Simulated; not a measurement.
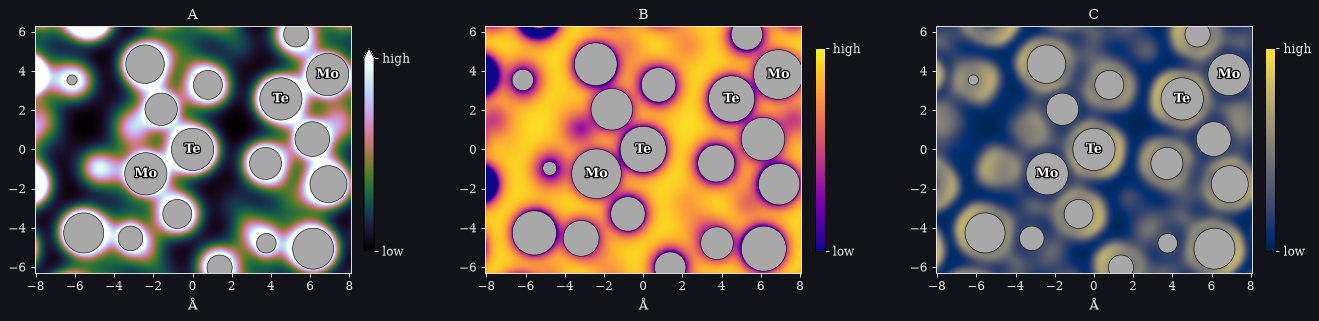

Te2Mo: 3 fields on the (111) plane of the calculation cell, with unlabelled colour scales. Grey discs cover the atomic cores.

Space group P6₃/mmc; a cell that goes back to a database of computed crystals (as listed there, or changed since), not necessarily the ambient phase; computed without spin polarisation.

Method: DFT LDA, scalar-relativistic, plane waves, PAW.

Q: Match the panels to the quantities (electron localisation function, electrostatic potential energy of an electron and valence pseudo-density).

A: Panel A: valence pseudo-density. Panel B: electrostatic potential energy of an electron (low next to the atoms, rising into the space between them). Panel C: electron localisation function. From the grid: Te–Mo (2.69 Å): ρ is about 0.47 e/Å³ halfway; the ELF is about 0.55 at the midpoint.

Time and hardware: the LDA single point behind this (36 atoms in its input) needed 13 s of wall time on 4 threads of Arm Neoverse V2, with a peak memory of 2.6 GiB. The host was shared, and the program was a development build.
